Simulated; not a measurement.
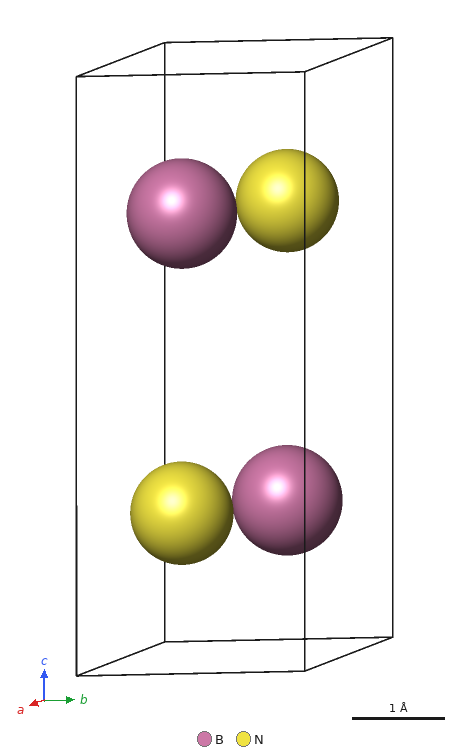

This spheres-only model is shown slightly off an axis. Atoms at the boundary of the conventional unit cell (the box) are drawn once for each face, edge or corner they touch. Cell: a = 2.51 Å, b = 2.51 Å, c = 6.61 Å, α = 90.00°, β = 90.00°, γ = 120.00°.

The structure comes from a measured structure from the Crystallography Open Database. Earlier steps of the study may have refined or changed the cell and positions. It went into a calculation with the program.

Describe the arrangement of the atoms.

The solid is BN. Its lattice is primitive hexagonal, its space group P6_3/mmc (No. 194). One cell contains 2 B, 2 N, 4 atoms in all. B is coordinated by three N in a trigonal planar arrangement at about 1.4 Å. N sits among three B in a trigonal planar arrangement at about 1.4 Å.

The numbers come from DFT r2SCAN, scalar-relativistic, plane waves, PAW, using plane waves up to 500 eV, a 12×12×4 sampling of the Brillouin zone, Gaussian smearing of 0.02 eV, no spin polarisation.

How large a gap does the method give, if there is one?

An insulator at this level, with a gap of 4.78 eV, indirect.

How are the electrons shared out in a Bader analysis?

B +2.30 e; N -2.30 e.

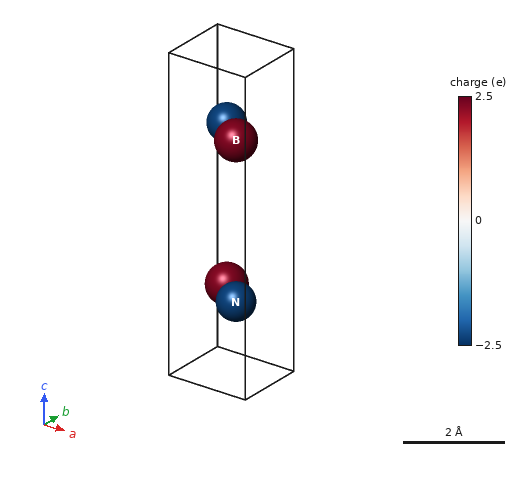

The atoms coloured by those charges. The run's cell of 4 atoms is drawn.

Can this geometry be taken as optimised?

No. All forces vanish to within 0.01 eV/Å. The pressure is -1.3 GPa. The stress isn't hydrostatic: its largest component is 2.4 GPa in size.

The r2SCAN single point behind this (4 atoms in its input) took 71 s of wall time on one thread of Intel Xeon Platinum 8259CL (Skylake/Cascade Lake), with a peak memory of 0.51 GiB. The command was `dft run input.yaml --threads 1 --pin off --max-ram 2560MiB --backend cpu --events-out ev --progress --plain --runs-dir out`. The host was shared, and the program was a development build.
